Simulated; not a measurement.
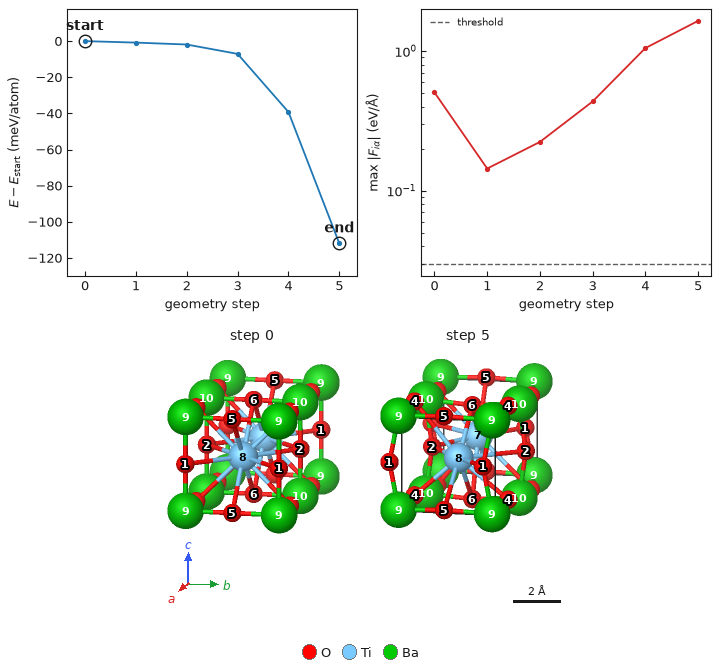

First and last geometry of a relaxation of solid BaTiO3 (set up in Pm-3m), with the history of the run. A ball-and-stick model of the cell of the calculation, seen slightly off an axis.

The start goes back to a measured structure.

The calculation used DFT, PAW plane waves, r2SCAN+U. Set-up: plane-wave cutoff 500 eV; k-point mesh 3 × 6 × 6; occupations fermi dirac; smearing width 0.1 eV; collinear spin; atoms relaxed in a fixed cell; force threshold 0.03 eV/Å; at most 80 steps.

**What do the curves and the structures tell?**

The run was cut off at its time limit before the relaxation converged, so the last structure is only a point on the way. After 5 geometry steps the energy has fallen by 112 meV per atom. Largest force component: 0.51 eV/Å at the start, 1.6 eV/Å at the end. The largest move is that of an O atom, 0.51 Å roughly along −b. By element the largest moves are O 0.51 Å, Ba 0.16 Å, Ti 0.13 Å. The cell doesn't change. Among the contacts that change: O–Ti 2.907 → 3.343 Å, O–Ti 2.902 → 3.291 Å, O–Ti 2.875 → 2.510 Å, O–Ti 2.903 → 3.244 Å. Among the angles between lasting bonds that change: Ba–O–Ba 179.4° → 158.5°, O–Ba–O 179.4° → 158.5°, Ba–O–Ba 179.7° → 164.0°. The space group stays P1 (No. 1). The program noted that the start was displaced slightly to test its symmetry.

```tsv
step	E − E(0), meV/atom	largest force component, eV/Å
0	0.00	0.5055
1	-0.82	0.1440
2	-1.87	0.2235
3	-7.06	0.4354
4	-39.23	1.0503
5	-111.97	1.6451
```

Ba sits on the octahedral site here and Ti on the 12-fold one, the reverse of the real perovskite.

Cost: the run behind this (10 atoms in its input) was stopped at its time limit after 1.8 h of wall time on 2 threads of Arm Neoverse N1, with a peak memory of 1.5 GiB. Command: `dft run input.yaml --threads 2 --pin off --max-ram 4096MiB --backend cpu --events-out ev --progress --plain --runs-dir out`. The host was shared, and the program was a development build.
